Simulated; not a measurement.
System: Ba$_{4}$P$_{2}$O.

Space group Cmce. The cell comes from a database of computed structures, not from a measurement.

The calculation's input:

```
crystal:
  lattice:
    - [7.2270139662, 0.0, 0.0]
    - [0.0, 0.0, -7.58962673]
    - [-3.6135069831, 8.3082795187, 0.0]
  atoms:
    - { symbol: Ba, position: [0.3235481, 0.56627228, 0.6470962] }
    - { symbol: Ba, position: [0.6764519, 0.43372772, 0.3529038] }
    - { symbol: Ba, position: [0.8235481, 0.93372772, 0.6470962] }
    - { symbol: Ba, position: [0.1764519, 0.06627228, 0.3529038] }
    - { symbol: Ba, position: [0.76986043, 0.75, 0.03972086] }
    - { symbol: Ba, position: [0.73013957, 0.25, 0.96027914] }
    - { symbol: Ba, position: [0.23013957, 0.25, 0.96027914] }
    - { symbol: Ba, position: [0.26986043, 0.75, 0.03972086] }
    - { symbol: P, position: [0.86516668, 0.52263996, 0.73033336] }
    - { symbol: P, position: [0.13483332, 0.47736004, 0.26966664] }
    - { symbol: P, position: [0.63483332, 0.02263996, 0.26966664] }
    - { symbol: P, position: [0.36516668, 0.97736004, 0.73033336] }
    - { symbol: O, position: [0.5, 0.5, 0.0] }
    - { symbol: O, position: [0.0, 0.0, 0.0] }
basis:
  ecutwfc: 420
  fft_grid_basis: typed
kpoints:
  mp_grid: { grid: [4, 4, 4] }
hamiltonian:
  xc: pbe
  pseudopotentials: { kind: paw }
scf:
  occupations: { method: gaussian, width: 0.05 }
output:
  forces: true
  stress: true
  eigenvalues: true
  bader: true
  write_density: true
  volumetric_format: npy
  elf: true
```

Command:

```sh
dft run input.yaml --threads 4 --pin off --max-ram 8192MiB --backend cpu --events-out ev --progress --plain --runs-dir out
```

The picture shows the conventional cell (a = 7.23 Å, b = 16.62 Å, c = 7.59 Å, α = 90.00°, β = 90.00°, γ = 90.00°).

Computed with DFT PBE, scalar-relativistic, plane waves, PAW.

### How does the converged density differ from a superposition of free atoms?

Ba–O (2.64 Å): Δρ is +0.02 e/Å³ at the midpoint.
Ba–P (3.20 Å): Δρ is +0.03 e/Å³ at the midpoint.
Over the whole cell, outside the masked cores, the largest gain lies at the edge of the masked core of O, and the largest loss, 0.03 e/Å³, lies 2.0 Å from a barium nucleus and 2.1 Å from an oxygen one.
The rearranged charge, half the integral of |Δρ|, is about 0.28 e an atom.
Bader charges: Ba +1.28, P −1.84 and O −1.43 e.

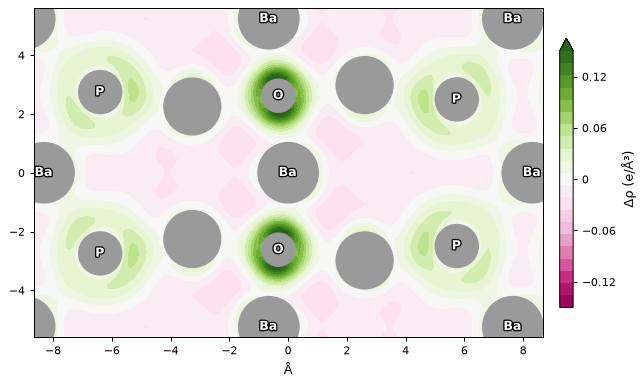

Computed deformation density: a map on the (101) plane of the conventional cell, with grey discs over the atomic cores.

Cores are masked to 1.0 Å (Ba), 0.8 Å (P) and 0.6 Å (O).

Core electrons are frozen (PAW), so the fields are smoothed inside the atomic spheres.

The run took 55 s on 4 threads of Arm Neoverse N1, on a shared host, peak memory 1.4 GiB.
